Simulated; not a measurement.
```
Al Cu
1.0
     0.00000   -2.88347   -2.88347
     0.00000    2.88347   -2.88347
     5.76694    0.00000    0.00000
Al Cu
2 6
Direct
  0.50000 0.50000 0.50434
  0.00000 0.00000 0.00434
  0.50000 0.50000 0.00027
  0.00000 0.00000 0.50027
  0.50000 0.00000 0.24894
  0.00000 0.50000 0.74894
  0.50000 0.00000 0.74894
  0.00000 0.50000 0.24894
```

Space group I4mm; a cell that goes back to a database of computed crystals (as listed there, or changed since), not necessarily the ambient phase; computed without spin polarisation.

The calculation used an electronic-structure code, DFT PBEsol, scalar-relativistic, plane waves, PAW.

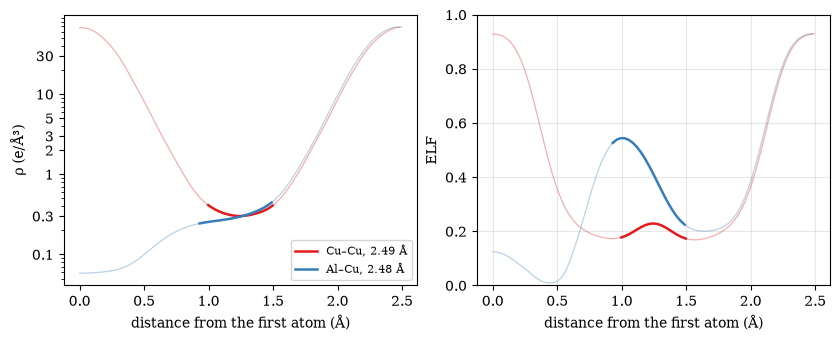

AlCu3. Valence charge density (pseudo) and electron localisation function along straight lines between neighbouring atoms. Thin, pale parts lie inside the atomic spheres.

Core electrons are frozen (PAW), and the valence fields are smoothed inside the atomic spheres.

Q: What can be read from the curves?

A: Cu–Cu (2.49 Å): ρ at the midpoint is about 0.3 e/Å³; the ELF is about 0.25 at the midpoint; no shared electron pair shows on this line.
Al–Cu (2.48 Å): the density is about 0.3 e/Å³ at the midpoint; the ELF is about 0.40 at the midpoint.

Timing: the PBEsol single point behind this (4 atoms in its input) took 11 s of wall time on 2 threads of Intel Xeon 6975P-C (Granite Rapids), with a peak memory of 0.62 GiB. The command was `dft run input.yaml --threads 2 --pin off --max-ram 5120MiB --backend cpu --events-out ev --progress --plain --runs-dir out`. The host was shared, and the program was a development build.
